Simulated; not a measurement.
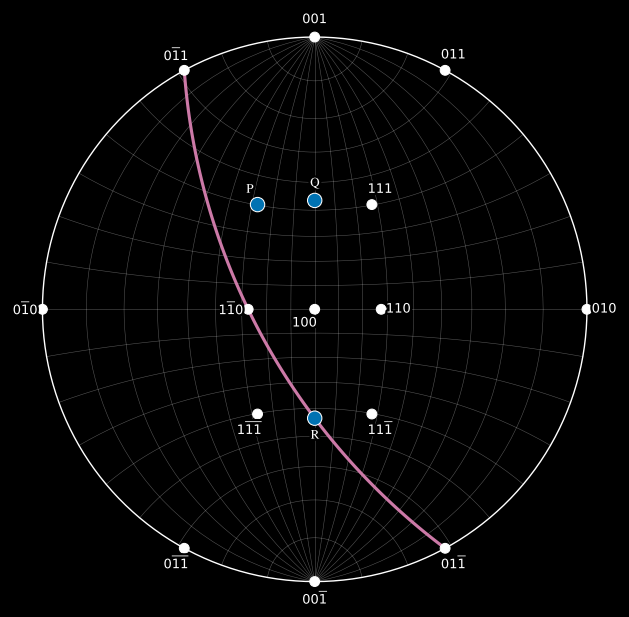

For InSb, a calculation's input that goes back to an entry of the Crystallography Open Database (an earlier step may have relaxed or displaced it): stereographic projection of plane normals (upper hemisphere) centred on (1 0 0). The drawing is computed from the coordinates (standard cell, symmetry found to 0.002 Å).

a = 2.919 Å, b = 5.618 Å, c = 3.066 Å, α = 90.00°, β = 90.00°, γ = 90.00°.

> Index the poles marked P, Q, R.

P is (1 −1 1), 47.3° from the centre; Q is (1 0 1), 43.6° from the centre; R is (1 0 −1), 43.6° from the centre.

> Which zone does the coloured great circle trace?

The zone [1 1 1]: its poles satisfy h + k + l = 0.

> What is the angle between the normals of (0 −1 −1) and (0 −1 1), and what are their d_hkl = 1/|g|?

122.8°; d = 2.691 Å and 2.691 Å.

The run behind this (2 atoms in its input) needed 1.7 min (wall time) on one thread (processor not recorded). The program was a development build.
